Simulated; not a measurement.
# Geometry relaxation, with input and output: Mo13Se28 (charge −1) (part 2 of 3)

Continued. System: Mo13Se28 (defect cell, 41 atoms in the cell, total charge −1). Method: DFT PBE+D3(BJ), scalar-relativistic, plane waves, PAW, spin-polarised; cutoff 420 eV, 2×2×2 k-mesh, Gaussian smearing of 0.01 eV, collinear spins. The structure derives from an entry of the Crystallography Open Database.

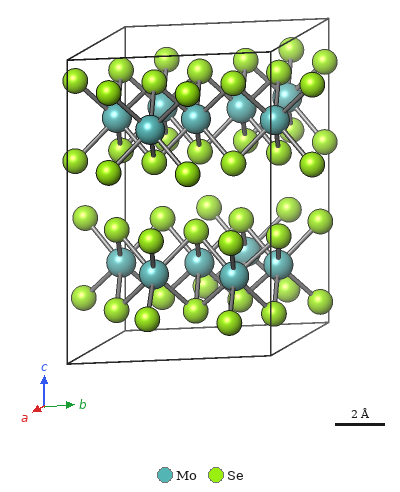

**Figure 1.** The geometry at step 2 of the log (ball-and-stick view of the cell of the calculation, seen slightly off an axis; bonded neighbours outside the cell are drawn too).

### Output, continued
```
SCF iter   1: F=—  HF=-217591.115327 eV  |F-HF|=—  |Δ(HF+E_count)|=         —  Δρ=3.12e-6 (↑3.12e-6 ↓3.03e-6)  dr2=6.72e-7  dr2_m=1.47e-8  M=1.500 μB ∫|m|=1.580 μB  β_m=0.65  ethr=1.07e-10  ⟨swp⟩=1.0  Hψ=14176  notcnv=0
preconditioner: auto → Resta (q_TF=auto, 2.607 Å⁻¹)  ε∞=6.8  [insulator: Δε(μ)=0.013 eV  Ē_g=8.440 eV  σ=0.010 eV  W_gap=0.66  n_scr=262 (ndim 8)  ℏωp=20.3 eV  f_vac=0.030  D(μ)=9.42/eV (n_scr^D=34)  ε∞_Penn≈6.8]
spin=Collinear: Resta preconditioning applied to the charge; magnetization (m = ρ↑ − ρ↓) channel mixes plain (no charge-response kernel on spin).
SCF iter   2: F=—  HF=-217591.115327 eV  |F-HF|=—  |Δ(HF+E_count)|=   1.04e-7  Δρ=3.73e-6 (↑3.23e-6 ↓3.73e-6)  dr2=1.00e-6  dr2_m=1.09e-8  M=1.500 μB ∫|m|=1.580 μB  β_m=0.30  ethr=1.06e-10  ⟨swp⟩=2.0  Hψ=9816  notcnv=0
SCF iter   3: F=—  HF=-217591.115327 eV  |F-HF|=—  |Δ(HF+E_count)|=   8.84e-8  Δρ=1.92e-6 (↑1.23e-6 ↓1.92e-6)  dr2=7.66e-8  dr2_m=9.82e-9  M=1.500 μB ∫|m|=1.580 μB  β_m=0.53  ethr=1.06e-10  ⟨swp⟩=2.0  Hψ=6311  notcnv=0
iter 4 did not close the SCF: its close was put off for a magnetic moment that had not settled (scf_convergence_deferred on its scf_iter line)
SCF iter   4: F=-217591.115327 eV  HF=-217591.115327 eV  |F-HF|=9.23e-9  |Δ(HF+E_count)|=   5.58e-8  Δρ=1.04e-6 (↑1.02e-6 ↓1.04e-6)  dr2=4.81e-8  dr2_m=3.03e-9  M=1.500 μB ∫|m|=1.579 μB  β_m=0.71  ethr=1.21e-11  ⟨swp⟩=5.0  Hψ=33076  notcnv=0
SCF iter   5: F=-217591.115327 eV  HF=-217591.115327 eV  |F-HF|=5.24e-8  |Δ(HF+E_count)|=   4.33e-8  Δρ=7.68e-7 (↑7.52e-7 ↓7.68e-7)  dr2=5.72e-8  dr2_m=1.86e-10  M=1.500 μB ∫|m|=1.579 μB  ethr=7.62e-12  ⟨swp⟩=5.4  Hψ=34884  notcnv=0
SCF 2 converged in 5 iterations: F = -217591.115327 eV  dr2 = 5.72e-8
relax step   2: F+E_penalty+E_count = -217591.11532674 eV  Δ(F+E_penalty+E_count) = -4.798e-7 eV  max|allowed force component| = 1.961e-2 eV/Å  Δτ_max = 0.0000 Å  (5 SCF iters, accepted)
SCF converged after 5 iterations
Magnetization: 1.5000 μB (316.2500 up, 314.7500 down)
Absolute magnetization: 1.5507 μB (∫|ρ↑−ρ↓|, with the PAW one-centre terms)
Spin contamination: 0.0140 ħ² per cell (⟨S²⟩ above its minimum at these occupations)
Per-site moments (μB) at R_I (Å): [(0.045973689128339115, 1.0262205221462644), (0.11398978664594987, 1.0293807138538265), (0.04909904738663799, 1.0270087101457723), (0.07636856033295436, 1.0351982200636043), (0.063122119989125, 1.0276893400901395), (0.0583581350360398, 1.025887879969646), (-0.0010437657884967658, 1.0420602899611418), (0.0022053579153550732, 1.0418552171584736), (0.0019003357200961118, 1.0432811981780163), (0.007348819999091348, 1.0423923563272024), (0.006795948299792238, 1.0431770124240805), (0.001970613654806674, 1.0419042969192838), (0.006066155828797215, 1.042776521856722), (0.0007063571629125471, 1.0423936876253264), (0.0005580244228196778, 1.0418552171584736), (0.0005176382172544368, 1.0423599436589939), (0.0011453641343860761, 1.042871947677909), (0.00043920104482134906, 1.0423003636198998), (0.000280445411043972, 1.0429512426257412), (0.00023682728455143423, 1.0420602899611418), (0.08382918651662839, 1.025887879969646), (0.13742258077233827, 1.0262205221462644), (0.006152138682680705, 1.041190363221668), (0.00399550698379687, 1.0431610099644228), (0.0012471377994056154, 1.037562579016957), (0.054226993412504615, 1.0390954433858801), (0.007411938827214507, 1.0392946987398155), (0.000683939382709977, 1.0421344326864073), (0.0011986052002369474, 1.0424728832217975), (0.0007340914330207326, 1.0425101821119476), (0.0006012039354856393, 1.042254940893846), (0.0011427931159643837, 1.0419042969192838), (0.0006566664380646831, 1.0423332041024147), (0.0005666196925694295, 1.0428540596327731), (0.03732149310062087, 1.0293807138538265), (0.07484597192973884, 1.0270087101457723), (0.007380459091919902, 1.0383118810908853), (0.005159719201655207, 1.0429187554666115), (0.006907121587231539, 1.0399078524259928), (0.09333058267811806, 1.0276893400901395), (0.004676993821331205, 1.0386761994675724)]
Free energy (F): -217591.115327 eV
Harris-Foulkes:  -217591.115327 eV  (|F-HF|=5.24e-8)
Internal energy: -217591.114857 eV  (E = F + TS)
E sigma→0 (E₀):  -217591.115092 eV
Entropy (-TS):   -0.000469 eV (-0.011 meV/atom)
Fermi energy:    12.516026 eV
--- Per-component energies (eV) ---
  E_band       = -11258.042168
  E_kinetic    = 9094.498971
  E_local      = -80109.563164  (includes V_loc(G=0)·N_el)
  E_nonlocal   = -14811.156174
  E_hartree    = 38037.215004
  E_xc         = -5328.410138
  E_vxc        = -5760.230415  (∫ρ·V_xc dr)
  E_paw        = -95136.557491  (= ΣΔE_a)
  E_vpaw       = 4253.993829  (= ΣTr[D̂ρ^β])
  E_aug_tail   = -0.016020  (compensation charges beyond the density's cutoff)
  E_ewald      = -69318.011565
  E_disp       = -19.114282  (pairwise vdW)
  E_smearing   = -0.000469  (= −TS)
  E_closure    = 0.000000  (closes the sum)
  E_deformation_potential = -18.282110  (in the stress; not in F)
  Σ components = -217591.115327   (vs F -217591.115327, Δ=0.00e0)
--- Forces (eV/Å), atoms counted from 1 ---
  atom   1  Mo    -0.00646783    -0.00743081     0.01372209
  atom   2  Mo    -0.01091954     0.00759411     0.00046362
  atom   3  Mo    -0.00182399     0.00825880    -0.00655761
  atom   4  Mo    -0.01960771     0.01779503     0.00215758
  atom   5  Mo     0.00083464     0.01015385    -0.01100269
  atom   6  Mo     0.01037412     0.00556268    -0.00623950
  atom   7  Mo    -0.00476952     0.00060352    -0.00005380
  atom   8  Mo    -0.00132668    -0.00039594    -0.00102654
  atom   9  Mo    -0.00028263    -0.00008058     0.00005709
  atom  10  Mo     0.00174630    -0.00220875     0.00143927
  atom  11  Mo     0.00092207    -0.00020649    -0.00084981
  atom  12  Mo     0.00051625     0.00027497    -0.00106534
  atom  13  Mo     0.00138722    -0.00210082    -0.00052823
  atom  14  Se     0.00004583     0.00036191    -0.00014423
  atom  15  Se    -0.00230201     0.00014734    -0.00107962
  atom  16  Se    -0.00064627    -0.00107255     0.00043261
  atom  17  Se     0.00117655    -0.00044684     0.00140929
  atom  18  Se    -0.00030088    -0.00019454     0.00168299
  atom  19  Se     0.00094606     0.00053453     0.00093297
  atom  20  Se     0.00121132     0.00028810    -0.00000207
  atom  21  Se     0.00358310    -0.00355825     0.01066570
  atom  22  Se     0.01785104     0.00386607    -0.00371374
  atom  23  Se    -0.00380712    -0.00359261     0.00610518
  atom  24  Se     0.01074408    -0.00833162     0.00239441
  atom  25  Se     0.00523140     0.00244398    -0.00203774
  atom  26  Se    -0.00461392    -0.00113268     0.00206394
  atom  27  Se    -0.00275331    -0.00404456     0.00422654
  atom  28  Se     0.00033109     0.00179704     0.00059353
  atom  29  Se    -0.00031877    -0.00000380     0.00188249
  atom  30  Se    -0.00113364    -0.00064010     0.00054012
  atom  31  Se    -0.00135234    -0.00148901    -0.00082868
  atom  32  Se    -0.00115603    -0.00156959    -0.00025351
  atom  33  Se    -0.00092036     0.00177434     0.00035320
  atom  34  Se     0.00159763     0.00001844     0.00045478
  atom  35  Se     0.00690971     0.00488088    -0.00593807
  atom  36  Se     0.00534617     0.01153840    -0.00042302
  atom  37  Se    -0.01084120    -0.00923617    -0.00435883
  atom  38  Se     0.00431039    -0.00196807     0.00272360
  atom  39  Se    -0.00173273    -0.00397524     0.00406259
  atom  40  Se     0.00247595    -0.01881919    -0.00667197
  atom  41  Se    -0.00047146    -0.00540017    -0.00556285
  max |Σ_I F_I| component: 2.57e-5 eV/Å
--- Charged-cell corrections in eV (Makov–Payne, q = -1.000 e, ε = [17.617, 17.617, 9.031]) ---
  F (periodic)     = -217591.115327  (uncorrected; the corrections below are reported, never added to it)
  E_corr1          = +0.114114  (monopole, q²α_M/2ε̄L, of the cell on which ε is isotropic)
  F Makov-Payne    = -217591.001213  (F + E_corr1; no measured alignment; for a localised charge, not one spread in a band: unchecked)
  no potential alignment in this run, which stands beside a crystal: run the host's input off dft write-host-input, and read the two finished runs by dft place-levels (neither reads a slab, a wire or a sheet, whose cell leaves a vacuum)
--- Band table (eV; the first three rows and the last of 16) ---
  k-point 0 ↑: bands = ["-48.9517", "-48.9348", "-48.9326", "-48.9306", "-48.9265", "-48.9241", "-48.9224", "-48.8740", "-48.8528", "-48.8365", ... 171 levels left out ..., "-22.9539", "-22.9392", "-22.9311", "-22.9219", "-22.9165", "-22.9155", "-22.9067", "-22.8919", "-22.8631", "-22.8038", "-22.7929", "-2.6044", "-2.1123", "-1.6943", "-1.0939", "-1.0673", "-1.0598", "-1.0518", "-1.0078", "-1.0056", "-0.9984", "-0.8027", "-0.7961", "-0.7781", "-0.7703", "-0.7619", "-0.7531", "-0.7019", "-0.7009",
      "-0.6963", "-0.4883", "-0.4731", "-0.4469", "-0.4042", "-0.3511", "-0.2907", "-0.1026", "0.1516", "0.2037", "5.8019", "6.6304", "6.6315", "6.6376", "6.6693", "6.7134", "6.7164", "7.0091", "7.0664", "7.0851", "7.1415", "7.2487", "7.2691", "7.3547", "7.3669", "7.3749", "7.3905", "7.3963", "7.4160", "7.4193", "7.5779", "7.6402", "7.6676", "7.8000", "7.8513", "7.8576", "7.8702", "7.9338", "7.9502", "7.9595",
      "7.9675", "8.0611", "8.4815", "8.4848", "8.5226", "8.5338", "8.5468", "8.5539", "8.6063", "8.7245", "8.7310", "8.8275", "8.8754", "8.8847", "8.9553", "9.1142", "9.1370", "9.1534", "9.2538", "9.7163", "9.7287", "9.7333", "9.7381", "9.7613", "9.7749", "9.7831", "9.7961", "9.7993", "9.8107", "9.9614", "9.9865", "10.1716", "10.2100", "10.2172", "10.2294", "10.2443", "10.2837", "10.3137", "10.3904", "10.3931",
      "10.4179", "10.4814", "10.5393", "10.5926", "10.6032", "10.6889", "10.7268", "10.7313", "10.7684", "10.7920", "10.9220", "11.1652", "11.2331", "11.2354", "11.2439", "11.2588", "11.2627", "11.2742", "11.4380", "11.4806", "11.5340", "11.7885", "11.9709", "12.3383", "12.4117", "12.4765", "12.4837", "12.7275", "13.2353", "13.2912", "13.2964", "13.4750", "13.4963", "13.5531", "14.0371", "14.0803", "14.0856", "14.0898", "14.0990", "14.1010",
      "14.2176", "14.2206", "14.2537", "14.2794", "14.2994", "14.3020", "14.3333", "14.3361", "14.3680", "14.3943", "14.4337", "14.4400", "14.4776", "14.5528", "14.5695", "14.7349", "14.7353", "14.8912", "14.8981", "15.0259", "15.0471", "15.1704", "15.2092", "15.2273", "15.2644", "15.3237", "15.3291", "15.4131", "15.4435", "15.5076", "15.5212", "15.5235", "15.5549", "16.2828", "16.3069", "16.5344", "16.5527", "16.5882", "16.6352", "17.7124",
      "18.3818", "18.4077", "18.4205", "18.4496", "18.4785", "18.4938", "18.5926", "19.3450", "19.3647", "19.4274", "19.5986"]
  k-point 1 ↑: bands = ["-48.9517", "-48.9348", "-48.9326", "-48.9306", "-48.9265", "-48.9241", "-48.9224", "-48.8740", "-48.8528", "-48.8365", ... 171 levels left out ..., "-22.9539", "-22.9392", "-22.9311", "-22.9219", "-22.9165", "-22.9155", "-22.9067", "-22.8919", "-22.8631", "-22.8038", "-22.7929", "-2.5562", "-2.2601", "-1.4714", "-1.2204", "-1.0193", "-1.0152", "-1.0127", "-1.0004", "-0.9982", "-0.9912", "-0.9512", "-0.9416", "-0.9128", "-0.7257", "-0.7209", "-0.7137", "-0.6138", "-0.6108",
      "-0.6064", "-0.5487", "-0.5201", "-0.4880", "-0.3792", "-0.3476", "-0.2716", "-0.1077", "0.1432", "0.1969", "6.1711", "6.4712", "6.7295", "6.7310", "6.7344", "6.7364", "6.7540", "6.7554", "6.9107", "6.9368", "6.9589", "7.1533", "7.2056", "7.2253", "7.3980", "7.4028", "7.4066", "7.4204", "7.4362", "7.4530", "7.5188", "7.5339", "7.5828", "7.6428", "7.6790", "7.6961", "8.0899", "8.0992", "8.1139", "8.1407",
      "8.1542", "8.1808", "8.2183", "8.3543", "8.3750", "8.4005", "8.4131", "8.5237", "8.9179", "8.9190", "8.9631", "8.9954", "9.0211", "9.0622", "9.0914", "9.1014", "9.1225", "9.2022", "9.6581", "9.6668", "9.7338", "9.7342", "9.8034", "9.8094", "9.8139", "9.8214", "9.8739", "9.8832", "9.9011", "9.9889", "9.9965", "10.0183", "10.0639", "10.1081", "10.1170", "10.1348", "10.2684", "10.2776", "10.3631", "10.3717",
      "10.4116", "10.4297", "10.4469", "10.5018", "10.5444", "10.5647", "10.6284", "10.7077", "10.7341", "10.7350", "10.7529", "10.8841", "11.2394", "11.2421", "11.2599", "11.2607", "11.2613", "11.2690", "11.4236", "11.4696", "11.5189", "11.8530", "12.1588", "12.3278", "12.3767", "12.4266", "12.4663", "12.7942", "13.5380", "13.5664", "13.5719", "13.5731", "13.6269", "13.7084", "13.7252", "13.7511", "13.7719", "13.8947", "13.9564", "13.9938",
      "14.1265", "14.1271", "14.1298", "14.1330", "14.1508", "14.1530", "14.2840", "14.2947", "14.3523", "14.7175", "14.7194", "14.8050", "14.8103", "14.8143", "14.8578", "14.8629", "14.8660", "14.8813", "14.8837", "14.9535", "14.9869", "14.9961", "15.0138", "15.1303", "15.1322", "15.1624", "15.1940", "15.6960", "15.7453", "15.8651", "15.9034", "15.9106", "15.9162", "15.9190", "15.9240", "16.0579", "16.0718", "16.1451", "16.1761", "17.8826",
      "18.3524", "18.8716", "18.9006", "18.9149", "18.9314", "18.9382", "18.9440", "18.9538", "19.0075", "19.0158", "19.1199"]
```

A run of the PBE+D3(BJ) relaxation behind this (41 atoms in its input) took 4.9 min (wall time) on 8 threads of Arm Neoverse V2, with a peak memory of 11 GiB. Command: `dft run input.yaml --threads 8 --pin off --max-ram 22528MiB --backend cpu --events-out ev --progress --plain --runs-dir out`. The machine was shared, so the time is rough. The program was a development build.
